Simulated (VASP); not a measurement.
NbAgO₃ (space group Pm-3m, No. 221). Coordinates: a cell listed in the Materials Project, as set up for an electronic-structure calculation.

```
CELL_PARAMETERS angstrom
4.02399 0.00000 0.00000
0.00000 4.02399 0.00000
0.00000 0.00000 4.02399
ATOMIC_POSITIONS crystal
Ag 0.50000 0.50000 0.50000
Nb 0.00000 0.00000 0.00000
O 0.00000 0.00000 0.50000
O 0.00000 0.50000 0.00000
O 0.50000 0.00000 0.00000
```

Describe how the polyhedra about Ag and Nb are linked (bonds: Ag–O below 3.2 Å and Nb–O below 2.3 Å).

Ag: AgO12 cuboctahedron, sharing corners with twelve neighbours and faces with 14 neighbours; Nb: NbO6 octahedron, sharing faces with eight neighbours and corners with six neighbours.

They form a three-dimensional framework of corner- and face-sharing cuboctahedra and octahedra.

Centre to centre across a shared corner: 4.02 to 5.69 Å; across a shared face: 3.48 to 4.02 Å.

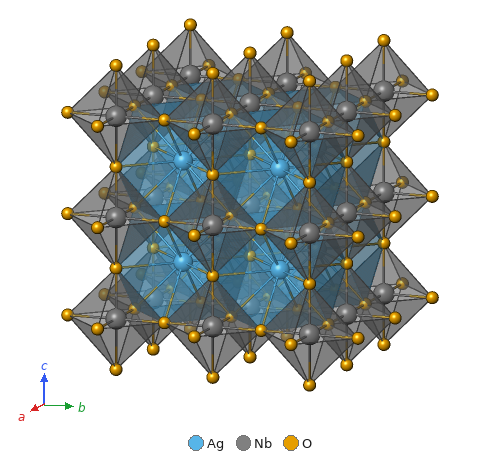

Polyhedra are drawn about Ag and Nb (bonds: Ag–O below 3.2 Å and Nb–O below 2.3 Å); other atoms are plain spheres.

The PBEsol single point behind this (5 atoms in its input) took 19 s of wall time on 2 MPI ranks of Intel Xeon Platinum 8375C (Ice Lake). Command: `mpirun -np 2 vasp_std > vasp.out`. The host was shared with other jobs, which can slow a run.
